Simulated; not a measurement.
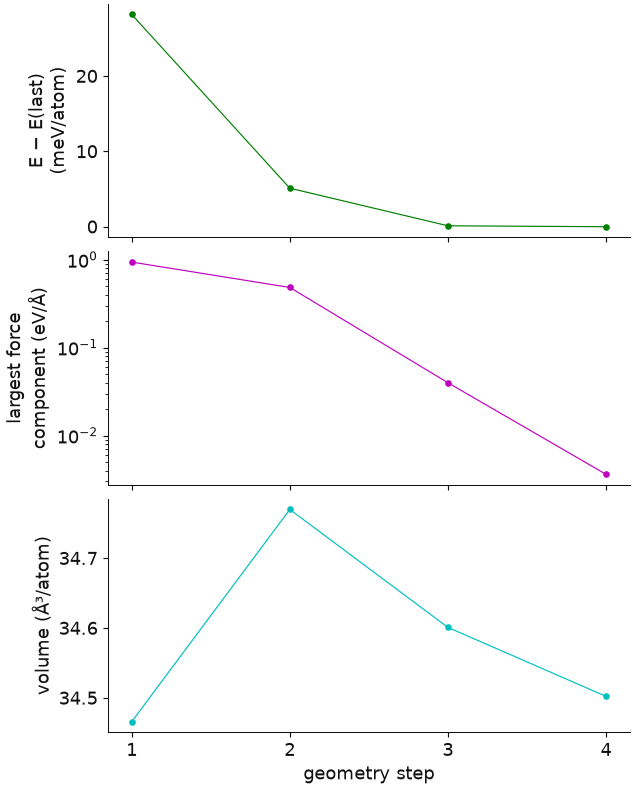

History of a geometry optimisation. Sn5Ge (Imm2, 6 atoms in the cell); the program, DFT PBE, scalar-relativistic, plane waves, PAW; cutoff 420 eV, 8×8×8 k-mesh, Gaussian smearing of 0.1 eV. Atoms and cell relax. A closing SCF on a freshly chosen basis isn't drawn.

The optimisation met its thresholds at geometry 4, counting the start as the first. The energy fell by about 28 meV/atom from the first step to the last. The largest force component goes from about 0.94 eV/Å at the start to 4 × 10⁻³ eV/Å at the end. The volume grows from 34.47 to 34.50 Å³ per atom (+0.1 %), overshooting to 34.77 at step 2.

Time and hardware: the PBE cell relaxation behind this needed 4 min (wall time) on one thread of Intel Xeon 6975P-C (Granite Rapids). Shared host; development build.
